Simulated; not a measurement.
Input

```
crystal:
  lattice:
    - [3.4908, 0.0, 0.0]
    - [0.0, 3.4908, 0.0]
    - [0.0, 0.0, 7.8992]
  atoms:
    - { symbol: Nb, position: [0.5, 0.0, 0.2558] }
    - { symbol: Nb, position: [0.0, 0.5, 0.7442] }
    - { symbol: Si, position: [0.0, 0.0, 0.0] }
    - { symbol: Si, position: [0.5, 0.5, 0.0] }
    - { symbol: As, position: [0.5, 0.0, 0.6117] }
    - { symbol: As, position: [0.0, 0.5, 0.3883] }
basis:
  ecutwfc: 420
kpoints:
  mp_grid: { grid: [10, 10, 6] }
hamiltonian:
  xc: pbesol
scf:
  occupations: { method: gaussian, width: 0.1 }
output:
  forces: true
  stress: true
  eigenvalues: true
  write_density: true
  write_potential: true
  elf: true
  volumetric_format: npy
relax:
  adjacent_minimum: "off"
  f_tol: 0.005
  max_steps: 80
  cell: { stress_tol: 0.05 }
```

Run with:

```sh
dft run input.yaml --threads 2 --pin off --max-ram 6144MiB --backend cpu --events-out ev --progress --plain --runs-dir out
```

Below, planes, directions and counts refer to the conventional cell (a = 3.48 Å, b = 3.48 Å, c = 7.87 Å, α = 90.00°, β = 90.00°, γ = 90.00°).

The fields are those of the relaxed geometry.

Space group P4/nmm.

Computed with an electronic-structure code, DFT PBEsol, scalar-relativistic, plane waves, PAW.

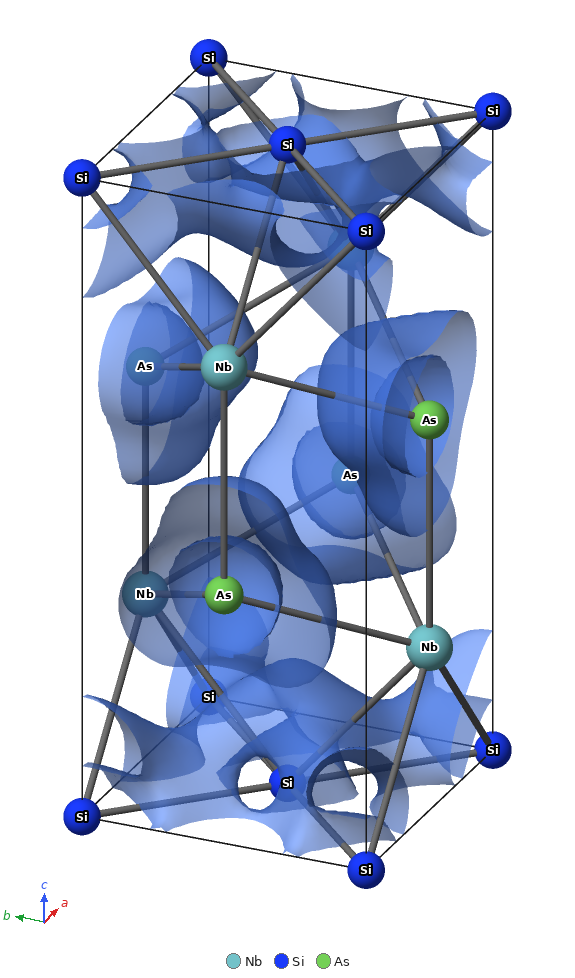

NbSiAs. Isosurface of the electron localisation function at 0.55 (blue), seen at an oblique angle. Core shells and regions of very low density are left out. Sticks mark near contacts.

Core electrons are frozen (PAW), and the valence fields are smoothed inside the atomic spheres.

Identify the bonds, lone pairs and shells in this picture.

The ELF exceeds this value in two regions wrapped around As (the valence shell of each) and sheets that run through the cell in two directions, counted in one cell of 6 atoms. Any copies at cell faces, edges or corners count once.

Values along the shortest contacts:
Si–Si (2.46 Å): the ELF peaks at about 0.75 between the atoms. Nb–Si (2.65 Å): the ELF peaks at about 0.80 in the valence shell of Si, 0.9 Å from its nucleus, and is about 0.45 at the midpoint.
